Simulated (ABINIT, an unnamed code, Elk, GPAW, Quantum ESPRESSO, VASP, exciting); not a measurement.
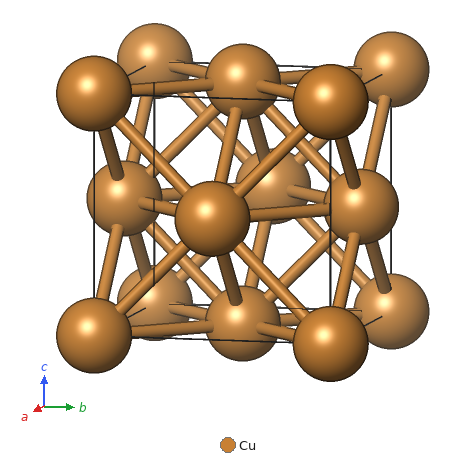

Cu, face-centred cubic (Cu type), space group Fm-3m (No. 225), a = 3.615 Å, b = 3.615 Å, c = 3.615 Å, α = 90.00°, β = 90.00°, γ = 90.00° (11.81 Å³/atom). View slightly off an axis, drawn as a ball-and-stick model. Atoms at the boundary of the conventional unit cell (the box) are drawn once for each face, edge or corner they touch. The cell is a structure as deposited in the Crystallography Open Database.

The cell was scaled uniformly, at fixed shape and fractional positions, in eight programs or potential sets. Alike in all runs: functional PBE; k mesh 13 × 13 × 13 on the run's cell of 1 atom; occupations fermi-dirac, width 0.05 eV; no spin polarisation; no spin-orbit coupling.

Energies from ABINIT (JTH PAW PBE v2.0):

| volume (Å³/atom) | E − E(lowest point) (meV/atom) |
| --- | --- |
| 11.102 | 30.36 |
| 11.338 | 15.38 |
| 11.574 | 5.01 |
| 11.810 | 0.37 |
| 12.047 | 0.00 |
| 12.283 | 3.89 |
| 12.519 | 10.53 |

What equilibrium volume and bulk modulus do these points give?

Answer. V0 = 11.95 Å³/atom (a0 = 3.629 Å), B0 = 141 GPa and B0′ = 5.1. V0 lies 1.2 % above the volume of the cell as given.

The same fit in all programs:

```tsv
program	V0 (Å³/atom)	a0 (Å)	B0 (GPa)	B0′
ABINIT (JTH PAW PBE v2.0)	11.95	3.629	141	5.1
Elk (all-electron)	11.94	3.628	142	5.0
unnamed-code LAPW (all-electron)	11.94	3.629	142	5.0
unnamed code (unnamed-code PAW soft_1)	11.94	3.628	142	5.0
Quantum ESPRESSO (SSSP 1.3 efficiency)	11.95	3.630	142	5.0
exciting (all-electron)	?	?	?	?
GPAW (PAW data 1.2.1)	12.08	3.642	138	5.1
VASP (PBE potentials, release 64 Cu)	12.00	3.634	139	5.0
```

Estimate the row of exciting (all-electron).

Answer. V0 = 11.95 Å³/atom, a0 = 3.629 Å, B0 = 142 GPa and B0′ = 5.3. The other rows span 11.94 to 12.08 Å³/atom and 138 to 142 GPa.

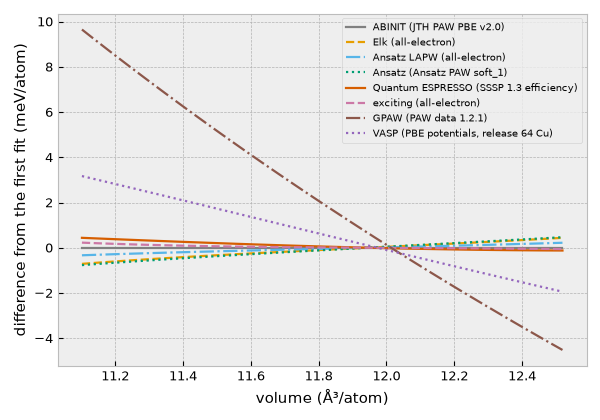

Each fitted curve, counted from its own minimum, less that of ABINIT (JTH PAW PBE v2.0). With one functional throughout, the spread comes from potentials, basis sets and numerical settings; B0′ is uncertain by a few tenths over so narrow a range.

Wall-clock times, where recorded: PBE equation of state in the unnamed code (2 runs), 7.4 to 33 s each on one thread. They ran on various Arm Neoverse and Intel Xeon processors. Each time covers all that its run computed. The hosts were shared with other jobs. The unnamed code was a development build. The version of Quantum ESPRESSO was 7.5.
